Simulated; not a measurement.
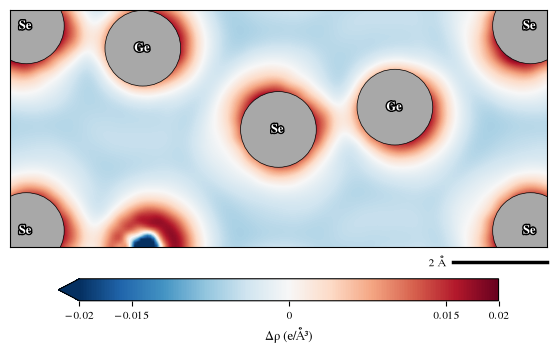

GeSe. Difference of the valence pseudo-densities of two functionals at the same geometry, on the (010) plane of the calculation cell: one of BLYP and PBEsol less the other.

Both computed with an electronic-structure code (plane waves, PAW), on the same k-point mesh. Grey discs cover the atomic cores.

```cif
data_structure
_symmetry_space_group_name_H-M 'P 1'
_symmetry_Int_Tables_number 1
_cell_length_a 10.7900
_cell_length_b 3.8200
_cell_length_c 4.3800
_cell_angle_alpha 90.000
_cell_angle_beta 90.000
_cell_angle_gamma 90.000
_cell_volume 180.53
loop_
_atom_site_label
_atom_site_type_symbol
_atom_site_fract_x
_atom_site_fract_y
_atom_site_fract_z
_atom_site_occupancy
Se1 Se 0.14800 0.25000 0.50300 1
Se2 Se 0.64800 0.25000 0.99700 1
Se3 Se 0.35200 0.75000 0.00300 1
Se4 Se 0.85200 0.75000 0.49700 1
Ge1 Ge 0.87900 0.25000 0.10600 1
Ge2 Ge 0.37900 0.25000 0.39400 1
Ge3 Ge 0.62100 0.75000 0.60600 1
Ge4 Ge 0.12100 0.75000 0.89400 1
```

Which was subtracted from which, and what does the map show?

It is BLYP less PBEsol. Against PBEsol, BLYP gives more density around Se (+0.008 e/Å³ on average at 1.0 Å from the nucleus), more density around Ge (+0.005 e/Å³ on average at 1.0 Å from the nucleus) and less density in the space between the atoms (−0.004 e/Å³ on average).

Wall time of the runs with 8 atoms in the input: BLYP band structure, 18 s; PBEsol band structure, 21 s. They ran on 4 threads of Intel Xeon at 2.7 GHz. Launch command: `dft run input.yaml --threads 4 --pin off --max-ram 11264MiB --backend cpu --events-out ev --progress --plain --runs-dir out`. Each time covers all that its run computed. The hosts were shared, so the times are rough. The program was a development build.
